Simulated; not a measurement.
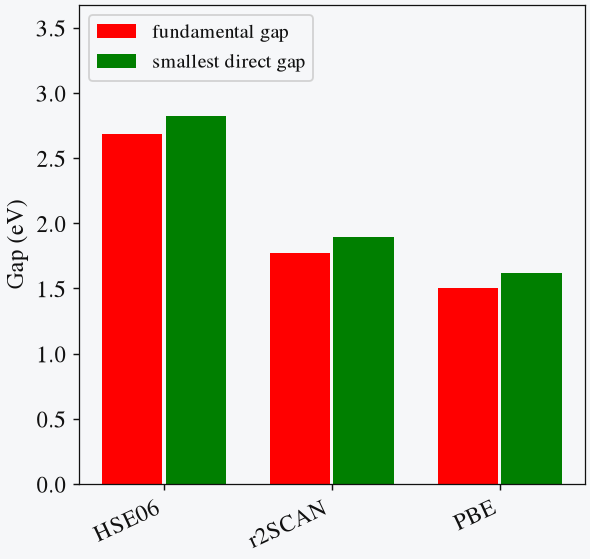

Gaps of HgO, space group P3_221 (No. 154), 6 atoms in the cell, hydrostatic strain +2.3%, at several levels of theory on one cell (plane waves and PAW; edges over the mesh and the special points).

Q: How does the gap depend on the level, and does its kind change?

A: In rising order: PBE 1.50 eV, r2SCAN 1.77 eV and HSE06 2.68 eV. It is indirect at every level.

Timing: 3 timed runs behind this (inputs of 6 atoms) needed 7.3 to 83 s of wall time each, on 4 threads of Arm Neoverse V2. The hosts were shared, and the program was a development build.
